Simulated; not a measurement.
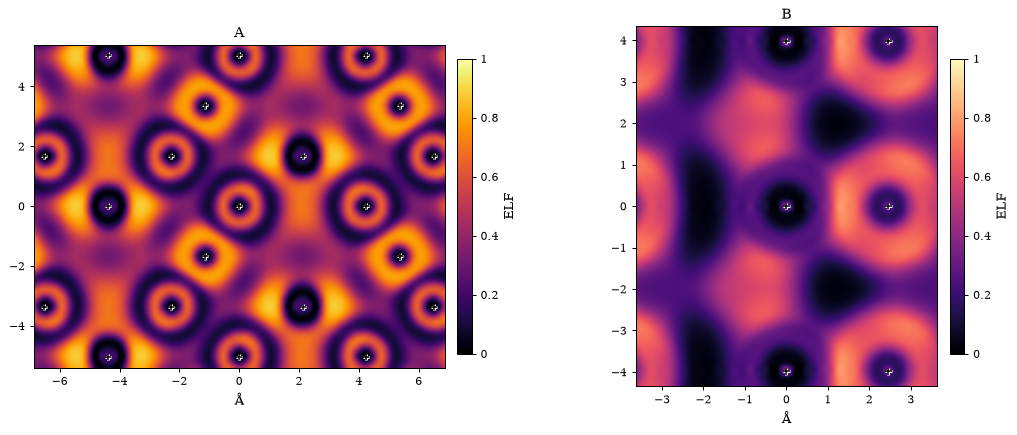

The ELF of 2 systems, each on a plane through atoms (crosses mark nuclei in the plane).

All numbers below come from DFT PBEsol, scalar-relativistic, plane waves, PAW.

System 1: GaAs, the (11̄0) plane of the conventional cell. Space group P6₃mc; a cell that goes back to a database of computed crystals (as listed there, or changed since), not necessarily the ambient phase.

```yaml
crystal:
  lattice:
    - [3.98908, 0.00000, 0.00000]
    - [-1.99454, 3.45464, 0.00000]
    - [0.00000, 0.00000, 6.57634]
  atoms:
    - { symbol: Ga, position: [0.33333, 0.66667, 0.99999] }
    - { symbol: Ga, position: [0.66667, 0.33333, 0.49999] }
    - { symbol: As, position: [0.33333, 0.66667, 0.37401] }
    - { symbol: As, position: [0.66667, 0.33333, 0.87401] }
```

System 2: Ti2AlC, the (110) plane of the conventional cell. Space group P6₃/mmc; a structure from a database of computed crystals, not necessarily the ambient phase; changed on purpose from its base cell (volume × 0.88, shape and atoms relaxed); computed pressure about 24 GPa in this cell; computed without spin polarisation.

```
Ti Al C
1.0
     2.91481    0.00000    0.00000
    -1.45741    2.52430    0.00000
     0.00000    0.00000   13.03511
Ti Al C
4 2 2
Direct
  0.33333 0.66667 0.08709
  0.66667 0.33333 0.58709
  0.66667 0.33333 0.91291
  0.33333 0.66667 0.41291
  0.33333 0.66667 0.75000
  0.66667 0.33333 0.25000
  0.00000 0.00000 0.00000
  0.00000 0.00000 0.50000
```

> Which map belongs to which system?

Panel A is system 2, Ti2AlC: the plane holds Ti, Al and C. Ti–C (2.03 Å): the ELF peaks at about 0.75 in the valence shell of C, 0.7 Å from its nucleus, and is about 0.25 at the midpoint. Panel B is system 1, GaAs: the plane holds Ga and As. Ga–As (2.46 Å): the ELF peaks at about 0.80 between the atoms; a shared electron pair.

Wall times: PBEsol cell relaxation (4 atoms), 34 s on 4 threads of Arm Neoverse N1; PBEsol fixed-volume relaxation (8 atoms), 37 s on 2 threads of Arm Neoverse V2. Launch command of the longer: `dft run input.yaml --threads 2 --pin off --max-ram 5120MiB --backend cpu --events-out ev --progress --plain --runs-dir out`. This isn't a like-for-like benchmark. The hosts were shared, and the program was a development build.
